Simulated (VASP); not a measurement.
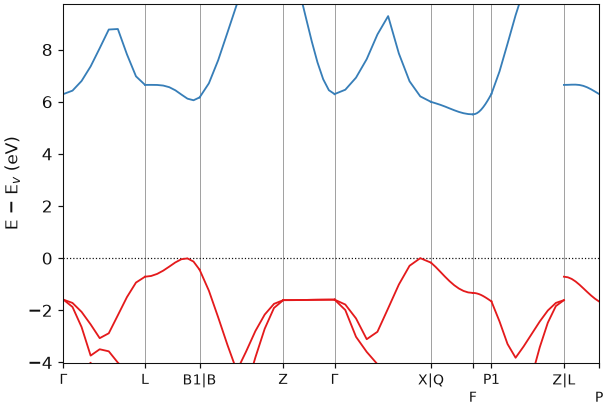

What does this figure show?

Band structure of BN, space group R3m (No. 160), 2 atoms in the primitive cell (a = 2.502 Å, c = 10.119 Å (hexagonal axes)). Level of theory: HSE06, VASP PAW PBE potentials, release 64 (N, B), no spin polarisation, no spin-orbit coupling, 8×8×8 k mesh, 520 eV cutoff; code VASP. Energies are counted from the top of the valence band.

The material is gapped. The gap along this path is 5.51 eV and indirect, from the valence-band top between Γ and X to the conduction-band bottom at F; the smallest direct gap is 6.13 eV, between L and B1. The direct gaps are 7.36 eV at L, 6.85 eV at F and 7.89 eV at Γ.

The PAW data sets were made with another functional. The usual form of BN is layered hexagonal. In reduced coordinates of the cell that was run, L is (0.5, 0, 0), B1 is (0.5, 0.197, −0.197), B is (0.803, 0.5, 0.197), Z is (0.5, 0.5, 0.5), X is (0.349, 0, −0.349), Q is (0.651, 0.349, 0), F is (0.5, 0.5, 0), P1 is (0.651, 0.651, 0.197) and P is (0.803, 0.349, 0.349).

Run time: the HSE06 band structure behind this (2 atoms in its input) took 9.2 min (wall time) on 4 MPI ranks of AMD EPYC 9R45 (Zen 5). Launch command: `mpirun -np 4 vasp_std > vasp.out`. The host was shared with other jobs.
